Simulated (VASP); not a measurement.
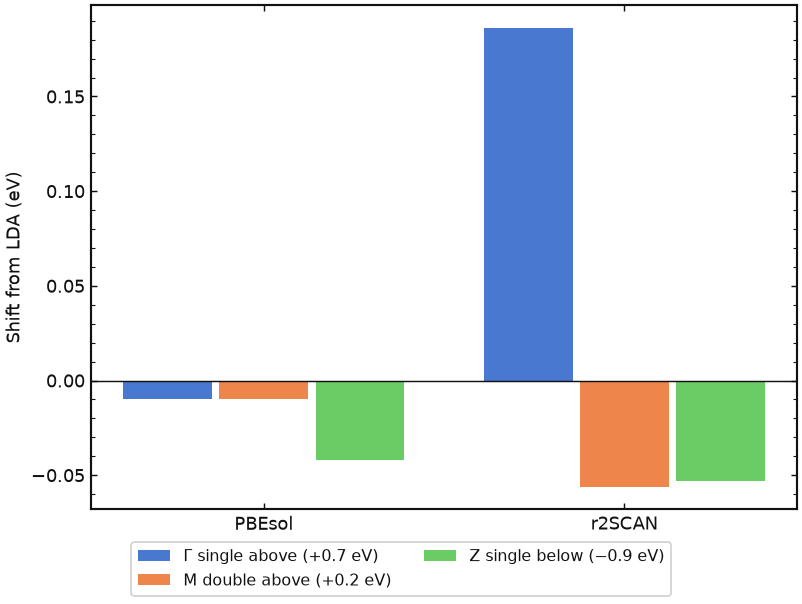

Levels near the Fermi level of InBi, space group P4/nmm (No. 129), 4 atoms in the cell (a = 4.895 Å, c = 4.874 Å (tetragonal axes)), a metal, by three methods on one cell, as shifts from LDA. Each level is counted from the Fermi level of its run and named by k point, degeneracy (spin aside) and side; the legend gives its LDA energy.

Which method departs most from LDA, and how?

r2SCAN: it moves Γ single above by +0.19 eV, M double above by −0.06 eV and Z single below by −0.05 eV. At these levels the other method stays within 0.04 eV of LDA.

```
method  Γ single above (eV)  M double above (eV)  Z single below (eV)
   LDA                 0.73                 0.18                −0.95
PBEsol                 0.72                 0.17                −0.99
r2SCAN                 0.91                 0.12                −1.00
```

Settings. LDA: VASP PAW LDA potentials, release 64 (In_d, Bi_d), 8×8×8 k mesh, 520 eV cutoff, Methfessel-Paxton smearing of 0.1 eV (VASP 6.6.1). PBEsol: VASP PAW PBE potentials, release 64 (In_d, Bi_d), 8×8×8 k mesh, 520 eV cutoff, Methfessel-Paxton smearing of 0.1 eV (VASP 6.6.1). r2SCAN: VASP PAW PBE potentials, release 64 (In_d, Bi_d), 8×8×8 k mesh, 520 eV cutoff, Methfessel-Paxton smearing of 0.1 eV (VASP). No run carries moments or holds spin-orbit coupling.

Spin-orbit coupling is left out, which matters for Bi and In. The cell was derived from a database entry in an earlier step, so it needn't be the measured one. PBEsol and r2SCAN: the PAW data sets were made with another functional. The Fermi levels are those of this mesh and smearing.

Wall times with 4 atoms in the input: LDA band structure, 2.4 min; PBEsol band structure, 2.9 min; r2SCAN band structure, 9.1 min. They ran on 4 MPI ranks of Intel Xeon Platinum 8259CL (Skylake/Cascade Lake). Launch command: `mpirun -np 4 vasp_std > vasp.out`. This isn't a like-for-like benchmark. The hosts were shared with other jobs, which can slow a run.
